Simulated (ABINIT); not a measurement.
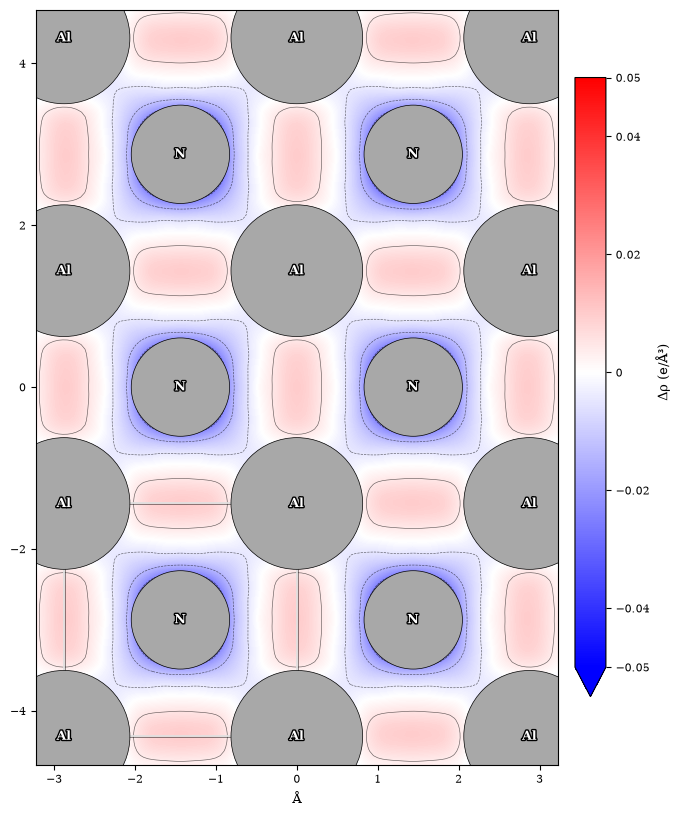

AlN. Difference of the valence pseudo-densities of two functionals at the same geometry, on the (101) plane of the calculation cell: one of BLYP and PBEsol less the other.

Space group Fm-3m; a cell that goes back to a database of computed crystals (as listed there, or changed since), not necessarily the ambient phase.

Both computed with ABINIT (plane waves, PAW), on the same k-point mesh. Grey discs cover the atomic cores.

```
Al N
1.0
     0.00000    2.03452    2.03452
     2.03452    0.00000    2.03452
     2.03452    2.03452    0.00000
Al N
1 1
Direct
  0.50000 0.50000 0.50000
  0.00000 0.00000 0.00000
```

Question: Which was subtracted from which, and what does the map show?

Answer: It is PBEsol less BLYP. Against BLYP, PBEsol gives more density around Al (+0.004 e/Å³ on average at 1.0 Å from the nucleus), less density around N (−0.009 e/Å³ on average at 0.8 Å from the nucleus) and a change of −0.006 e/Å³ at the midpoint of Al–N.

Wall time of the runs with 2 atoms in the input: BLYP band structure, 38 s; PBEsol band structure, 40 s. They ran on one thread of Arm Neoverse V1. Launch command: `abinit run.abi > log 2>&1`. Each time covers all that its run computed. The hosts were shared with other jobs, which can slow a run.
